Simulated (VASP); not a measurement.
Al2O3

The calculation's input:

```
ALGO = Normal
EDIFF = 1E-7
ENCUT = 520
ISIF = 2
ISMEAR = 0
LASPH = True
LCHARG = True
LELF = True
LREAL = False
LVHAR = True
LWAVE = False
NBANDS = 35
NELM = 100
PREC = Accurate
SIGMA = 0.01
```

Launched as:

```sh
cat potpaw_LDA.64/Al/POTCAR potpaw_LDA.64/O/POTCAR > POTCAR
mpirun -np 1 vasp_std > vasp.out
```

Below, planes, directions and counts refer to the conventional cell (a = 2.67 Å, b = 8.95 Å, c = 7.05 Å, α = 90.00°, β = 90.00°, γ = 90.00°).

Space group Cmcm; a cell that goes back to a database of computed crystals (as listed there, or changed since), not necessarily the ambient phase; computed pressure about −11 GPa in this cell.

Computed with Kohn-Sham DFT of a periodic cell, LDA, VASP PAW LDA potentials, recommended (VASP).

The density is the valence pseudo-density of a PAW calculation; it isn't the true density close to the nuclei.

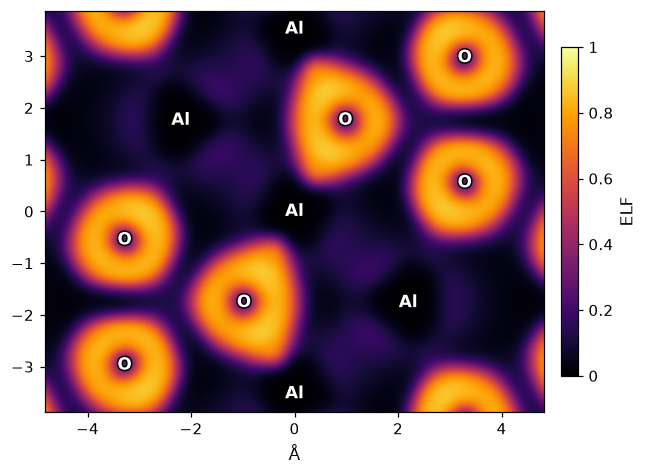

Figure 1. ELF on the (100) plane of the conventional cell.

Describe what can be read from this map.

The section cuts through Al and O sites.
Al–O (2.02 Å): the ELF peaks at about 0.85 in the valence shell of O, 0.7 Å from its nucleus, and is about 0.80 at the midpoint.

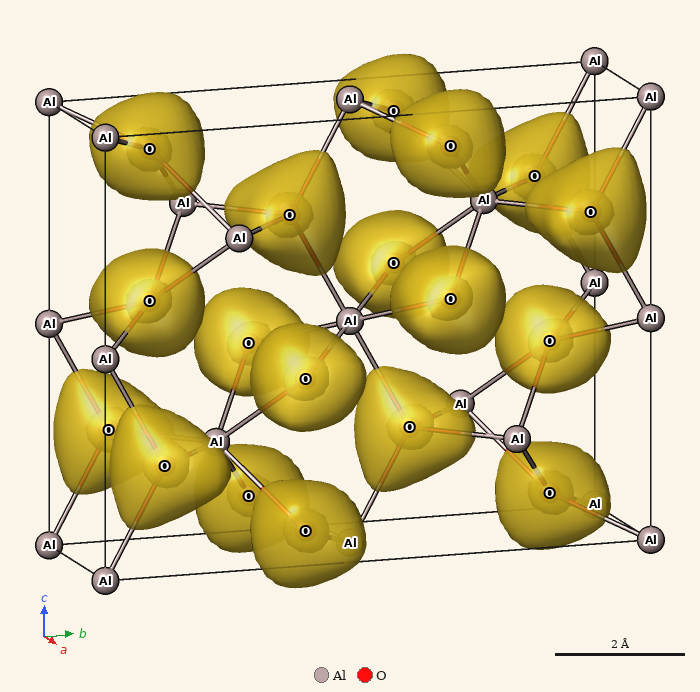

Figure 2. Isosurface of the electron localisation function at 0.7 (yellow), seen slightly off an axis. Only the valence region is drawn (cores and ρ < 0.01 e/Å³ removed). Sticks mark near contacts.

Identify the bonds, lone pairs and shells in this picture.

The surface consists of twelve regions on O in which the atom's valence shell and bonds are merged, counted in one cell of 20 atoms. Regions shared between cells count once.


Al–O (1.86 Å): the ELF peaks at about 0.85 in the valence shell of O, 0.7 Å from its nucleus, and is about 0.80 at the midpoint.

Metal or insulator at this level of theory?

It is gapped, with a Kohn–Sham gap of 4.3 eV on the k-point mesh, an upper bound to the gap of this method.

Run time: the LDA single point behind this (10 atoms in its input) took 1.9 min (wall time) on one MPI rank of Intel Xeon Platinum 8488C (Sapphire Rapids). The host was shared, so the time is rough.
